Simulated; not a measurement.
A periodic structure is given below.

```
CELL_PARAMETERS angstrom
4.27762 0.00000 0.00000
0.00000 4.27762 0.00000
0.00000 0.00000 5.96007
ATOMIC_POSITIONS crystal
In 0.00000 0.00000 0.00000
P 0.50000 0.00000 0.25000
In 0.50000 0.50000 0.50000
P 0.00000 0.50000 0.75000
```

### Give a crystallographic description of this input.

Chemical formula InP. It belongs to space group I-4m2 (No. 119) and has a body-centred tetragonal lattice. It has 4 atoms to the cell (2 In, 2 P). Each In atom has four P in a tetrahedral arrangement at 2.61 Å around it. P is coordinated by four In in a tetrahedral arrangement at 2.61 Å. The bonds build a three-dimensional framework.

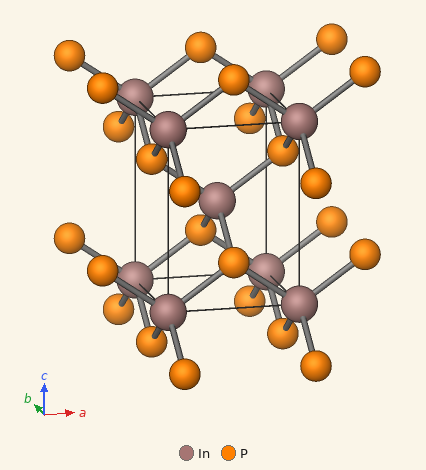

The image is a ball-and-stick drawing of a crystal, viewed slightly off an axis. The frame is the conventional unit cell; atoms at its boundary are shown with their periodic copies. Some atoms of the next cells are drawn as well.

It derives from a structure as deposited in the Crystallography Open Database. The cell was then strained or its atoms displaced on purpose. It was run through an electronic-structure code as a DFT input.

Run time: the PBE single point behind this (2 atoms in its input) needed 3.2 s (wall time) on 2 threads of Intel Xeon at 2.7 GHz, with a peak memory of 0.41 GiB. The command was `dft run input.yaml --threads 2 --pin off --max-ram 5120MiB --backend cpu --events-out ev --progress --plain --runs-dir out`. The host was shared, and the program was a development build.
